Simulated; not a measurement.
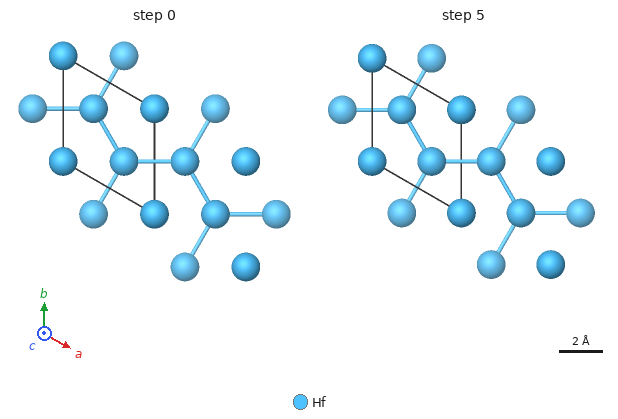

The structure of crystalline Hf (set up in P6/mmm) before (left) and after (right) a relaxation, at one scale.

Style: ball-and-stick. Shown: the cell of the calculation, repeated 2 × 1 × 1 with one cell outlined, along the c axis.

The run lets cell and atoms move.

Level of theory: Kohn-Sham DFT of a periodic cell, PBEsol, built-in PAW.

Input file:
```yaml
crystal:
  lattice:
    - [4.962329544, 0.0, 0.0]
    - [-2.481164772, 4.297503447, 0.0]
    - [0.0, 0.0, 3.08623225]
  atoms:
    - { symbol: Hf, position: [0.0, 0.0, 0.0] }
    - { symbol: Hf, position: [0.3333333333, 0.6666666667, 0.5] }
    - { symbol: Hf, position: [0.6666666667, 0.3333333333, 0.5] }
hamiltonian:
  xc: pbesol
  pseudopotentials: { kind: paw }
kpoints:
  mp_grid: { grid: [6, 6, 9] }
scf:
  occupations: { method: fermi_dirac, width: 0.05 }
output:
  forces: true
  stress: true
  eigenvalues: true
  write_density: true
  write_potential: true
  elf: true
  volumetric_format: npy
relax:
  f_tol: 0.01
  max_steps: 40
  cell: { stress_tol: 0.05, p_target: 5.0 }
```

Command:
```bash
dft run input.yaml --threads 2 --pin off --max-ram 5632MiB --backend cpu --events-out ev --progress --plain --runs-dir out
```

Question: What changed between the two?

Answer: After 3 accepted moves (5 points after the start) the energy has risen by 25.1 meV per cell of the calculation. With the target pressure of 5 GPa, the enthalpy E + pV changes by −0.105 eV per cell of the calculation. All forces vanish by symmetry, so only the cell relaxes. Pressure: −2.68 GPa at the start and 5.00 GPa at the end. The line search rejected the trial step at point 1 of the run, counted from 0. The SCF was repeated once at an unchanged geometry on a basis and grid sized afresh for the cell, which shifted the energy by 1.1 meV per cell of the calculation at most. No atom moves by more than 0.005 Å relative to the cell. Cell: a = b 4.962 → 4.850 Å (−2.3 %), c 3.086 → 3.027 Å (−1.9 %). Volume −6.3 %. Among the contacts that change: Hf–Hf 3.254 → 3.183 Å, Hf–Hf 2.865 → 2.800 Å, Hf–Hf 3.086 → 3.027 Å. The space group stays P6/mmm (No. 191).

Timing: the PBEsol cell relaxation behind this (3 atoms in its input) needed 21 s of wall time on 2 threads of Intel Xeon Platinum 8259CL (Skylake/Cascade Lake), with a peak memory of 0.49 GiB. The host was shared, so the time is rough. The program was a development build.
